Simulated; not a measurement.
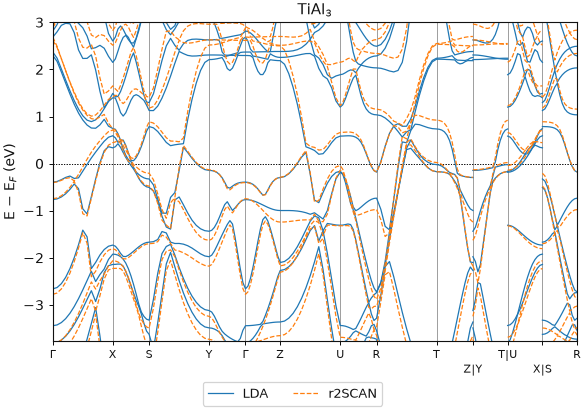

Band structures of TiAl3, space group Pmm2 (No. 25), 4 atoms in the cell (a = 2.84 Å, b = 4.68 Å, c = 4.90 Å, α = 90.00°, β = 90.00°, γ = 90.00°), by two methods on the same cell. Each is counted from its own Fermi level.

### What changes from one method to the other?

Both give a metal. Levels within 1 eV of the Fermi level differ by 0.07 eV on average and by 0.25 eV at most (at Z). Filled levels 1 to 5 eV under it lie 0.18 eV deeper on average in r2SCAN than in LDA.

Settings. LDA: built-in PAW, no spin polarisation, no spin-orbit coupling, 5×3×3 k mesh, 420 eV cutoff, Fermi-Dirac smearing of 0.05 eV. r2SCAN: built-in PAW, no spin polarisation, no spin-orbit coupling, 5×3×3 k mesh, 500 eV cutoff, Fermi-Dirac smearing of 0.05 eV.

In reduced coordinates of the cell that was run, X is (0.5, 0, 0), S is (0.5, 0.5, 0), Y is (0, 0.5, 0), Z is (0, 0, 0.5), U is (0.5, 0, 0.5), R is (0.5, 0.5, 0.5) and T is (0, 0.5, 0.5). The cell is at −5 GPa in LDA and −2 GPa in r2SCAN. The k mesh is coarse, so the values aren't converged. The PAW data sets were made with another functional. The cell comes from a database of computed structures, and whether it is the stable form of this composition wasn't checked.

Wall time of the runs with 4 atoms in the input: LDA band structure, 15 s; r2SCAN band structure, 20 s. They ran on 2 threads of Arm Neoverse N1. Launch command: `dft run input.yaml --threads 2 --pin off --max-ram 5632MiB --backend cpu --events-out ev --progress --plain --runs-dir out`. This isn't a like-for-like benchmark. The hosts were shared with other jobs. The program was a development build.
